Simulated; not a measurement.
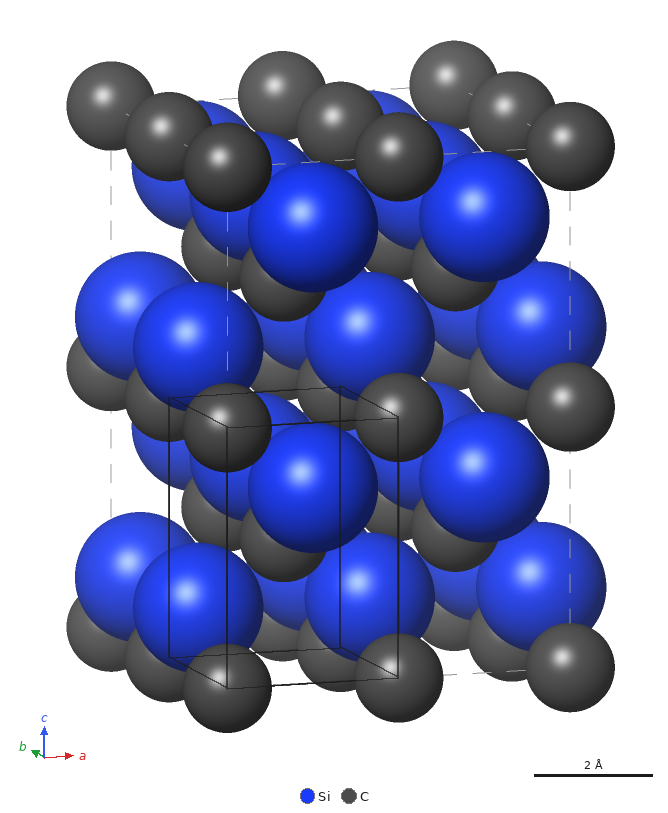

The crystal in a space-filling representation, seen slightly off an axis. Solid lines give the conventional unit cell, repeated here 2×2×2 times.

SiC, space group I-4m2 (No. 119), a = 3.08 Å, b = 3.08 Å, c = 4.51 Å, α = 90.00°, β = 90.00°, γ = 90.00°.

Run with G0W0 on PBE, plane waves, PAW and these settings: plane waves up to 420 eV, k-points about 0.41 Å⁻¹ apart, no spin polarisation.

> Does it come out as a metal, or with a gap?

A semiconductor with a GW gap of 2.00 eV on the k-mesh; by the Kohn–Sham levels that the GW step starts from, with a gap of 1.21 eV, indirect; the smallest direct gap is 4.48 eV.

Starting structure: a structure listed in the Materials Project. Earlier steps of the study may have refined or changed the cell and positions. A calculation with the program used it as input.

The run behind this (2 atoms in its input) took 23 s of wall time on 4 threads of Arm Neoverse V1, with a peak memory of 0.34 GiB. The host was shared, and the program was a development build.
